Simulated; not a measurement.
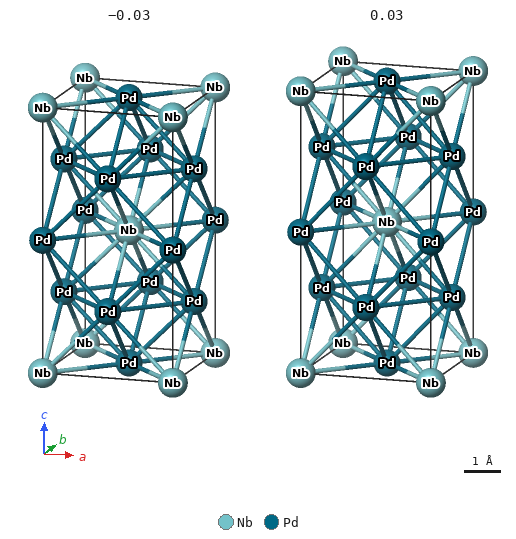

Solid NbPd3 (set up in I4/mmm), under strain along c alone (the other axes held, atoms fixed by symmetry), with energies (extrapolated to zero smearing) counted from the relaxed crystal, which is the row at zero. The picture shows the first and the last member. A ball-and-stick model of the cell of the calculation, seen slightly off an axis.

Computed with an electronic-structure code: DFT PBEsol, scalar-relativistic, plane waves, PAW. Set-up: plane-wave cutoff 420 eV; k-point mesh 10 × 10 × 6; occupations gaussian; smearing width 0.1 eV; no spin polarisation.

```json
{"strain": "−0.03", "energy (meV/atom)": "14.44", "a (Å)": "3.877", "c (Å)": "7.727"}
{"strain": "−0.02", "energy (meV/atom)": "6.26", "a (Å)": "3.877", "c (Å)": "7.807"}
{"strain": "−0.01", "energy (meV/atom)": "1.51", "a (Å)": "3.877", "c (Å)": "7.886"}
{"strain": "0.0", "energy (meV/atom)": "0.00", "a (Å)": "3.877", "c (Å)": "7.966"}
{"strain": "0.01", "energy (meV/atom)": "?", "a (Å)": "?", "c (Å)": "?"}
{"strain": "0.02", "energy (meV/atom)": "6.07", "a (Å)": "3.877", "c (Å)": "8.125"}
{"strain": "0.03", "energy (meV/atom)": "13.34", "a (Å)": "3.877", "c (Å)": "8.205"}
```

Q: Fill in the missing row.

A: A parabola through three neighbouring rows (0.0, 0.02, 0.03) gives, with Lagrange weights, (0.3333)(0.00) + (1.0000)(6.07) + (−0.3333)(13.34) = 1.62 meV/atom. The calculation gives 1.58 meV/atom (a = 3.877 Å, c = 8.046 Å). The estimate is 0.04 meV/atom too high. From the first member to the last: Pd–Pd 2.737 → 2.822 Å, Nb–Pd 2.737 → 2.822 Å.

The whole series:

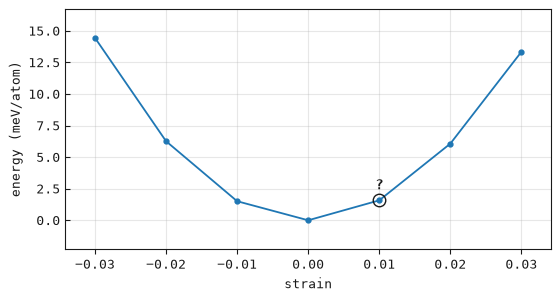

Each member starts from this one structure; whether another phase lies lower wasn't checked.

Run times: 7 of the runs behind this (PBEsol single point; inputs of 8 atoms) took 32 to 70 s of wall time each (median 49 s), on one thread of Arm Neoverse V1 or Arm Neoverse V2. Launch command: `dft run input.yaml --threads 1 --pin off --max-ram 2560MiB --backend cpu --events-out ev --progress --plain --runs-dir out`. The hosts were shared, so the times are rough. The program was a development build.
